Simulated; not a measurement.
**Geometry relaxation of C$_{11}$H (part 2 of 3)**

C$_{11}$H (slab, 12 atoms in the cell); DFT PBE+D3(BJ), scalar-relativistic, plane waves, PAW, no spin polarisation; cutoff 420 eV, 12×12×1 k-mesh, Gaussian smearing of 0.1 eV. The structure derives from a Materials Project entry. The input holds or restrains some coordinates. It belongs to a series of runs on one base structure; here: CH put at a top C site.

Geometry of the input (Å; fractional positions):
```
2.4655  0.0000  0.0000
-1.2328  2.1341  0.0000
0.0000  0.0000  33.6980
C  0.0833  0.1666  0.2522
C  0.4167  0.8334  0.2522
C  0.5833  0.1666  0.3531
C  0.9167  0.8334  0.3531
C  0.0833  0.1666  0.4540
C  0.4167  0.8334  0.4540
C  0.5833  0.1666  0.5549
C  0.9167  0.8334  0.5549
C  0.0833  0.1666  0.6558
C  0.4167  0.8334  0.6558
C  0.4167  0.8334  0.7009
H  0.4167  0.8334  0.7335
```

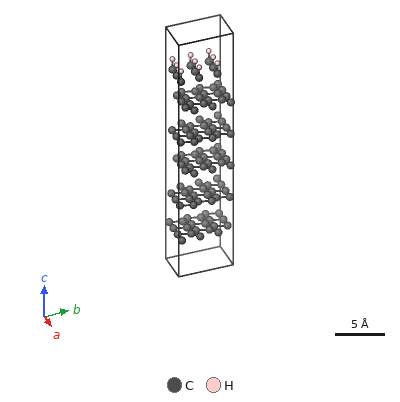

**Figure 1.** The geometry at step 27 of the log (ball-and-stick view of the 3 × 3 repeat of the cell, with the vacuum cut short, seen slightly off an axis).

What the program printed, continued
```
relax step  21: F+E_penalty+E_count = -2773.40613528 eV  Δ(F+E_penalty+E_count) = -1.306e-3 eV  max|allowed force component| = 6.023e-2 eV/Å  Δτ_max = 0.1334 Å  (10 SCF iters, accepted)
SCF 22 converged in 10 iterations: F = -2773.406269 eV  dr2 = 3.89e-9
relax step  22: F+E_penalty+E_count = -2773.40626851 eV  Δ(F+E_penalty+E_count) = -1.332e-4 eV  max|allowed force component| = 6.477e-2 eV/Å  Δτ_max = 0.1903 Å  (10 SCF iters, dr2 threshold 1.37e-6 eV, accepted)
SCF 23 converged in 10 iterations: F = -2773.406196 eV  dr2 = 1.66e-9
relax step  23: F+E_penalty+E_count = -2773.40619634 eV  Δ(F+E_penalty+E_count) = +7.217e-5 eV  max|allowed force component| = 4.221e-2 eV/Å  Δτ_max = 0.1588 Å  (10 SCF iters, dr2 threshold 4.20e-6 eV, rejected (line search))
SCF 24 converged in 10 iterations: F = -2773.406269 eV  dr2 = 1.07e-9
relax step  24: F+E_penalty+E_count = -2773.40626851 eV  Δ(F+E_penalty+E_count) = -1.475e-9 eV  max|allowed force component| = 6.477e-2 eV/Å  Δτ_max = 0.0000 Å  (10 SCF iters, accepted)
SCF 25 converged in 10 iterations: F = -2773.406191 eV  dr2 = 1.67e-9
relax step  25: F+E_penalty+E_count = -2773.40619133 eV  Δ(F+E_penalty+E_count) = +7.718e-5 eV  max|allowed force component| = 4.226e-2 eV/Å  Δτ_max = 0.1590 Å  (10 SCF iters, dr2 threshold 4.20e-6 eV, rejected (line search))
SCF 26 converged in 8 iterations: F = -2773.407373 eV  dr2 = 4.59e-8
relax step  26: F+E_penalty+E_count = -2773.40737273 eV  Δ(F+E_penalty+E_count) = -1.104e-3 eV  max|allowed force component| = 1.800e-2 eV/Å  Δτ_max = 0.0790 Å  (8 SCF iters, accepted)
SCF 27 converged in 7 iterations: F = -2773.407503 eV  dr2 = 1.39e-8
relax step  27: F+E_penalty+E_count = -2773.40750308 eV  Δ(F+E_penalty+E_count) = -1.303e-4 eV  max|allowed force component| = 6.480e-3 eV/Å  Δτ_max = 0.0329 Å  (7 SCF iters, accepted)
SCF iter   1: F=—  HF=-2773.414330 eV  |F-HF|=—  |Δ(HF+E_count)|=         —  Δρ=4.85e-3  dr2=2.47e-2  ethr=5.09e-4  p=0.004 e·Å  D=3.96e-3 V/Å  ΔV_dip=-0.13 eV  dr2_dipole=1.71e-3  V_vac-E_F(+/−)=4.16/4.29 eV  ⟨swp⟩=2.4  Hψ=3496  notcnv=0  defer=245
efield: sawtooth ramp at fractional position 0.9729 (handed on by an earlier solve), width 0.0400; the density the first Hamiltonian is built on has a dipole p = 0.004 e·Å; the dipole correction subtracts the counter field D = 3.96e-3 V/Å, which shifts the + side's vacuum level by -0.13 eV against the − side's; the planar-averaged density in the ramp window peaks in size at 3.3e-6 e/Å³
preconditioner: auto → LDOS  [metal: Δε(μ)=0.044 eV  Ē_g=14.527 eV  σ=0.100 eV  W_gap=0.24  n_scr=22 (ndim 8)  ℏωp=18.7 eV  f_vac=0.392  D(μ)=1.21/eV (n_scr^D=10)  β→1.0]
SCF iter   2: F=—  HF=-2773.411290 eV  |F-HF|=—  |Δ(HF+E_count)|=   3.04e-3  Δρ=1.82e-3  dr2=1.26e-2  ethr=5.48e-5  p=0.003 e·Å  D=3.38e-3 V/Å  ΔV_dip=-0.11 eV  dr2_dipole=5.61e-4  V_vac-E_F(+/−)=4.17/4.29 eV  ⟨swp⟩=2.0  Hψ=2829  notcnv=0  defer=247
SCF iter   3: F=—  HF=-2773.407733 eV  |F-HF|=—  |Δ(HF+E_count)|=   3.56e-3  Δρ=3.70e-4  dr2=7.65e-4  ethr=2.81e-5  p=0.003 e·Å  D=3.46e-3 V/Å  ΔV_dip=-0.12 eV  dr2_dipole=1.03e-6  V_vac-E_F(+/−)=4.16/4.28 eV  ⟨swp⟩=2.0  Hψ=1924  notcnv=0  defer=247
SCF iter   4: F=—  HF=-2773.407592 eV  |F-HF|=—  |Δ(HF+E_count)|=   1.41e-4  Δρ=1.30e-4  dr2=7.50e-5  ethr=1.70e-6  p=0.004 e·Å  D=3.97e-3 V/Å  ΔV_dip=-0.13 eV  dr2_dipole=2.18e-5  V_vac-E_F(+/−)=4.15/4.29 eV  ⟨swp⟩=2.0  Hψ=1785  notcnv=0  defer=247
SCF iter   5: F=—  HF=-2773.407600 eV  |F-HF|=—  |Δ(HF+E_count)|=   8.28e-6  Δρ=3.07e-5  dr2=3.02e-6  ethr=1.67e-7  p=0.004 e·Å  D=3.96e-3 V/Å  ΔV_dip=-0.13 eV  dr2_dipole=1.09e-6  V_vac-E_F(+/−)=4.15/4.29 eV  ⟨swp⟩=2.1  Hψ=2016  notcnv=0  defer=247
SCF iter   6: F=—  HF=-2773.407601 eV  |F-HF|=—  |Δ(HF+E_count)|=   4.32e-7  Δρ=1.86e-5  dr2=7.12e-7  ethr=6.72e-9  p=0.004 e·Å  D=3.97e-3 V/Å  ΔV_dip=-0.13 eV  dr2_dipole=8.23e-8  V_vac-E_F(+/−)=4.15/4.28 eV  ⟨swp⟩=2.0  Hψ=2173  notcnv=0  defer=247
SCF iter   7: F=-2773.407601 eV  HF=-2773.407601 eV  |F-HF|=9.33e-9  |Δ(HF+E_count)|=   2.34e-8  Δρ=3.39e-6  dr2=3.63e-8  ethr=2.22e-10  p=0.004 e·Å  D=3.98e-3 V/Å  ΔV_dip=-0.13 eV  dr2_dipole=1.68e-8  V_vac-E_F(+/−)=4.15/4.28 eV  ⟨swp⟩=12.0  Hψ=8808  notcnv=0
SCF 28 converged in 7 iterations: F = -2773.407601 eV  dr2 = 3.63e-8
relax step  28: F+E_penalty+E_count = -2773.40760059 eV  Δ(F+E_penalty+E_count) = -9.751e-5 eV  max|allowed force component| = 9.954e-3 eV/Å  Δτ_max = 0.0370 Å  (7 SCF iters, accepted)
```

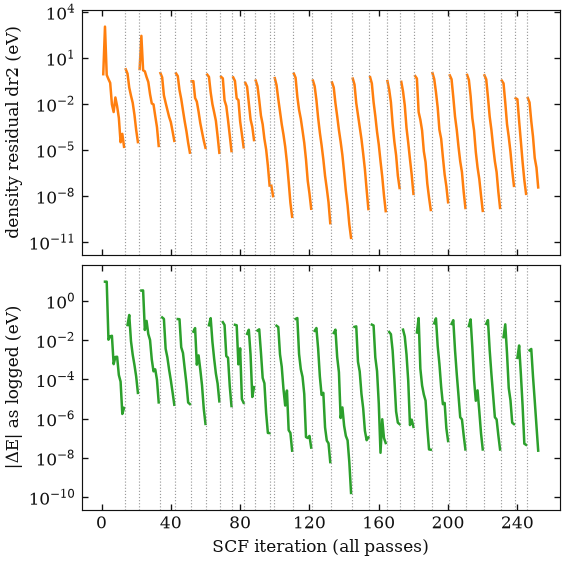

**Figure 2.** Convergence of the self-consistent field: density residual dr2 and size of the energy change against the SCF iteration. The dotted lines part the SCF passes of the relaxation: geometry steps, rejected trials and re-solves on a re-selected basis. The 28 passes take 2 to 13 iterations each, 252 in all.

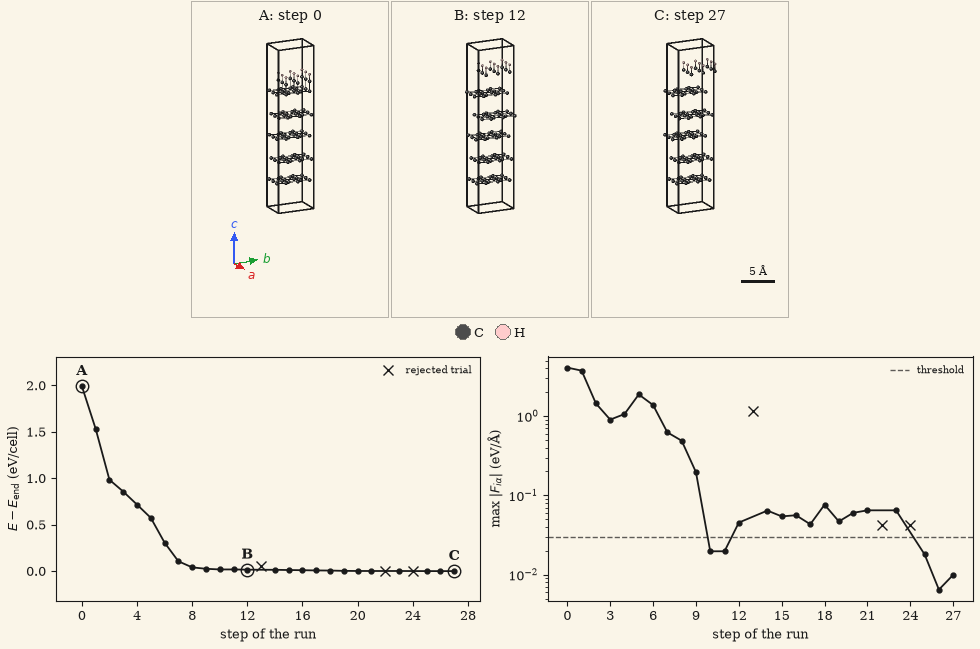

**Figure 3.** Frames of the restrained relaxation (ball-and-stick view of the 3 × 3 repeat of the cell, with the vacuum cut short, seen slightly off an axis) above the curves, on which the letters mark them (the first geometry is step 0 here and step 1 in the log).

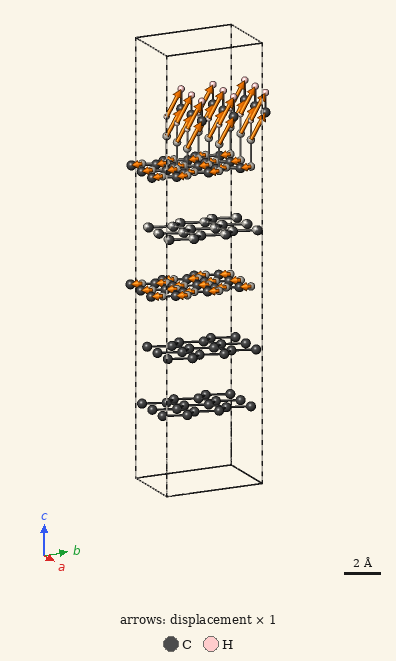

**Figure 4.** Start (faint) and end (solid) with the displacements as orange arrows, at true length (ball-and-stick view of the 3 × 3 repeat of the cell, with the vacuum cut short, seen slightly off an axis). Over 27 geometry steps the energy falls by 1.993 eV per cell of the calculation. The largest force component goes from 4.1 to 0.01 eV/Å. The line search rejected the trial steps at points 13, 22, 24 (counted from 0) and went back. H12 moves most: 1.76 Å. By element the largest moves are H 1.76 Å, C 1.74 Å. The cell doesn't change. Distances before and after: C10–C11 1.520 → 3.438 Å, C11–H12 1.100 → 1.122 Å. Near contacts open: C10–C11 (1.52 → 3.44 Å). (Atoms are counted from 1 in the order of the input.)

```
SCF converged after 7 iterations
Free energy (F): -2773.407601 eV
Harris-Foulkes:  -2773.407601 eV  (|F-HF|=9.33e-9)
Internal energy: -2773.401716 eV  (E = F + TS)
E sigma→0 (E₀):  -2773.404658 eV
Entropy (-TS):   -0.005885 eV (-0.490 meV/atom)
Fermi energy:    1.787996 eV
Dipole field:    D = 0.003791 V/Å  (p = 0.003715 e·Å, saw-weighted, corrected)
Work function:   Φ+ = 4.1541 eV   Φ− = 4.2819 eV
Levels:          The Fermi level and band energies are counted from a zero that moves with the ramp; work functions are not
--- Per-component energies (eV) ---
  E_band       = -301.286058
  E_kinetic    = 998.657756
  E_local      = -38225.355449  (includes V_loc(G=0)·N_el)
  E_nonlocal   = 302.607394
  E_hartree    = 18678.152944
  E_xc         = -533.216978
  E_vxc        = -660.257747  (∫ρ·V_xc dr)
  E_paw        = -1091.575613  (= ΣΔE_a)
  E_vpaw       = -73.301803  (= ΣTr[D̂ρ^β])
  E_aug_tail   = -0.001257  (compensation charges beyond the density's cutoff)
  E_efield     = 0.000007  (sawtooth field / dipole correction)
  E_vefield    = 0.036537  (∫n·V_field dr)
  E_ewald      = 17098.975763
  E_disp       = -1.646284  (pairwise vdW)
  E_smearing   = -0.005885  (= −TS)
  E_closure    = 0.000000  (closes the sum)
  Σ components = -2773.407601   (vs F -2773.407601, Δ=0.00e0)
--- Forces (eV/Å), atoms counted from 1 ---
  atom   1  C     -0.00000000     0.00053986     0.00088916
  atom   2  C     -0.00000000     0.00063506     0.00291585
  atom   3  C      0.00000000    -0.00205965    -0.00978089
  atom   4  C     -0.00000000     0.00298372     0.01050192
  atom   5  C     -0.00000000     0.00194805    -0.00076725
  atom   6  C      0.00000000    -0.00300021    -0.00195063
  atom   7  C      0.00000000    -0.00148535    -0.00102542
  atom   8  C     -0.00000000     0.00061838    -0.00064673
  atom   9  C      0.00000000    -0.00917852    -0.00577326
  atom  10  C     -0.00000000     0.00995351     0.00445194
  atom  11  C      0.00000000    -0.00017560    -0.00505674
  atom  12  H      0.00000000    -0.00080423     0.00626565
  max |Σ_I F_I| component: 2.50e-5 eV/Å
--- Band table (eV; the first three rows and the last of 43) ---
  k-point 0: bands = ["-17.8137", "-17.7208", "-17.6286", "-17.5067", "-16.6060", "-11.2123", "-6.5129", "-6.0864", "-5.5583", "-5.0731", "-4.5327", "-2.5474", "-1.2404", "-1.2284", "-1.2239", "-1.2209", "-1.1991", "-1.1938", "-1.0516", "-1.0485", "-0.1384", "-0.1371", "4.8469", "5.3649", "6.2491", "6.6315", "7.0692", "7.5600", "7.5650", "7.9222", "8.2906", "9.5489", "9.8637", "10.1247", "10.1429"]
  k-point 1: bands = ["-17.6485", "-17.5563", "-17.4652", "-17.3432", "-16.4422", "-11.0469", "-6.3124", "-5.8880", "-5.3629", "-4.8811", "-4.3421", "-2.4007", "-1.8835", "-1.8714", "-1.8446", "-1.6996", "-1.5811", "-1.5636", "-1.5384", "-1.3913", "-0.7886", "-0.4767", "5.0522", "5.5861", "6.4719", "6.8316", "6.9915", "7.2880", "7.4060", "8.1196", "8.5050", "9.7220", "10.0563", "10.2151", "10.2318"]
  k-point 2: bands = ["-17.1548", "-17.0649", "-16.9765", "-16.8543", "-15.9522", "-10.5595", "-5.7156", "-5.2981", "-4.7821", "-4.3115", "-3.7778", "-3.5320", "-3.5084", "-3.4804", "-3.3372", "-2.4247", "-2.3781", "-2.3592", "-2.3331", "-2.1866", "-1.9791", "-1.2718", "5.4204", "5.7646", "6.2490", "7.0084", "7.1385", "7.4466", "7.9414", "8.7029", "9.1409", "10.0628", "10.0922", "10.2185", "10.3343"]
  k-point 42: bands = ["-13.5035", "-13.4319", "-13.3651", "-13.2385", "-12.3295", "-8.7618", "-8.7065", "-8.6783", "-8.5423", "-7.6239", "-7.5517", "-7.1819", "-7.1389", "-7.1164", "-6.9731", "-6.0575", "-1.4490", "-1.1130", "-0.7333", "-0.5268", "-0.3357", "0.4536", "1.6230", "2.9331", "4.3046", "4.5731", "4.8290", "4.9597", "5.7813", "10.0077", "11.1891", "11.6805", "12.2475", "12.3616", "12.7936"]
--- Relaxed structure (28 steps of the walk, 25 accepted, 0 SCFs on fresh bases) ---
  F+E_penalty+E_count = -2773.40760059 eV   max|allowed force component| = 9.954e-3 eV/Å
  atoms:
    - { symbol: C, position: [0.0833101797, 0.1666203594, 0.25224073329999996] }
    - { symbol: C, position: [0.41668982030000007, 0.8333796405999999, 0.25224073329999996] }
    - { symbol: C, position: [0.5833101797, 0.1666203594, 0.35312316739999994] }
    - { symbol: C, position: [0.9166898202999999, 0.8333796405999999, 0.35312316739999994] }
    - { symbol: C, position: [-0.07213954142277688, -0.1442790828455538, 0.4535885530822848] }
    - { symbol: C, position: [0.26122084384115846, 0.5224416876823168, 0.4535829023004632] }
    - { symbol: C, position: [0.6054199512951413, 0.21083990259028285, 0.553552394232393] }
    - { symbol: C, position: [0.9387590096771736, 0.8775180193543475, 0.5535610246751653] }
    - { symbol: C, position: [-0.05981343368912759, -0.11962686737825518, 0.6536772821366728] }
    - { symbol: C, position: [0.27349286667029293, 0.5469857333405858, 0.6536658833550779] }
    - { symbol: C, position: [0.6128011934361839, 1.2256023868723676, 0.7461822179458345] }
    - { symbol: H, position: [0.6128728967878174, 1.2257457935756348, 0.779487151592342] }
```

Trajectory as extended XYZ (Å, eV, eV/Å), 17 of the 28 frames kept, from step=1 to step=28
```
12
Lattice="2.4655 0.0000 0.0000 -1.2328 2.1341 0.0000 0.0000 0.0000 33.6980" Properties=species:S:1:pos:R:3:forces:R:3 step=1 energy=-2771.41462
C     0.0000    0.3556    8.5000    0.0000   0.0181   0.0007
C     0.0000    1.7786    8.5000    0.0000  -0.0181   0.0007
C     1.2328    0.3556   11.8995    0.0000   0.0004   0.0009
C     1.2328    1.7786   11.8995    0.0000  -0.0004   0.0010
C     0.0000    0.3556   15.2990    0.0000   0.0598  -0.0001
C     0.0000    1.7786   15.2990    0.0000  -0.0597   0.0004
C     1.2328    0.3556   18.6985    0.0000   0.0317   0.0086
C     1.2328    1.7786   18.6985    0.0000  -0.0343   0.0223
C     0.0000    0.3556   22.0980    0.0000  -0.0023  -4.0825
C     0.0000    1.7786   22.0980    0.0000   0.0006   1.3828
C     0.0000    1.7786   23.6180    0.0000   0.0046   2.3597
H     0.0000    1.7786   24.7180    0.0000  -0.0004   0.3055
12
Lattice="2.4655 0.0000 0.0000 -1.2328 2.1341 0.0000 0.0000 0.0000 33.6980" Properties=species:S:1:pos:R:3:forces:R:3 step=3 energy=-2772.42341
C     0.0000    0.3556    8.5000    0.0000   0.0142  -0.0004
C     0.0000    1.7786    8.5000    0.0000  -0.0140  -0.0001
C     1.2328    0.3556   11.8995    0.0000   0.0001   0.0005
C     1.2328    1.7786   11.8995    0.0000   0.0000   0.0019
C     0.0000    0.3566   15.3054    0.0000  -0.0268   0.0206
C     0.0000    1.7788   15.3054    0.0000   0.0278   0.0235
C     1.2328    0.3371   18.9076    0.0000   0.0007  -0.2156
C     1.2328    1.7594   18.9095    0.0000   0.0436  -0.1130
C     0.0000    0.3638   21.7246    0.0000  -0.0777  -1.4422
C     0.0000    1.7871   21.9730    0.0000  -0.0027   0.8122
C     0.0000    1.7882   23.6218    0.0000   0.0256   0.8825
H     0.0000    1.7884   24.7326    0.0000   0.0091   0.0288
12
Lattice="2.4655 0.0000 0.0000 -1.2328 2.1341 0.0000 0.0000 0.0000 33.6980" Properties=species:S:1:pos:R:3:forces:R:3 step=4 energy=-2772.55052
C     0.0000    0.3556    8.5000    0.0000   0.0139   0.0005
C     0.0000    1.7786    8.5000    0.0000  -0.0137   0.0007
C     1.2328    0.3556   11.8995    0.0000  -0.0002   0.0009
C     1.2328    1.7786   11.8995    0.0000   0.0003   0.0017
C     0.0000    0.3574   15.2984    0.0000  -0.0313   0.0067
C     0.0000    1.7794   15.2985    0.0000   0.0317   0.0049
C     1.2328    0.3954   18.7258    0.0000  -0.0291  -0.0550
C     1.2328    1.8177   18.7302    0.0000   0.0638  -0.0689
C     0.0000    0.3286   21.7037    0.0000  -0.0327   0.9015
C     0.0000    1.7526   22.0344    0.0000  -0.0226  -0.7460
C     0.0000    1.7605   23.7971    0.0000   0.0122  -0.1227
H     0.0000    1.7670   24.9048    0.0000   0.0076   0.0746
12
Lattice="2.4655 0.0000 0.0000 -1.2328 2.1341 0.0000 0.0000 0.0000 33.6980" Properties=species:S:1:pos:R:3:forces:R:3 step=6 energy=-2772.83375
C     0.0000    0.3556    8.5000    0.0000   0.0038   0.0021
C     0.0000    1.7786    8.5000    0.0000  -0.0044   0.0013
C     1.2328    0.3556   11.8995    0.0000  -0.0010  -0.0122
C     1.2328    1.7786   11.8995    0.0000   0.0009  -0.0155
C     0.0000    0.3524   15.2304    0.0000  -0.0042   0.0020
C     0.0000    1.7753   15.2301    0.0000   0.0010  -0.0006
C     1.2328    0.5676   18.5385    0.0000   0.0057   0.0290
C     1.2328    1.9909   18.5411    0.0000  -0.0012  -0.0073
C     0.0000    0.2298   21.8079    0.0000   0.1030   0.9957
C     0.0000    1.6537   22.0020    0.0000  -0.1492  -1.8722
C     0.0000    1.6841   24.1175    0.0000   0.0384   0.6130
H     0.0000    1.6995   25.2276    0.0000   0.0072   0.2663
```

Run time: the PBE+D3(BJ) relaxation behind this (12 atoms in its input) took 33 min of wall time on one thread of Intel Xeon at 2.5 GHz (Skylake/Cascade Lake), with a peak memory of 0.53 GiB. Command: `dft run input.yaml --threads 1 --pin off --max-ram 2560MiB --backend cpu --events-out ev --progress --plain --runs-dir out`. The host was shared, and the program was a development build.
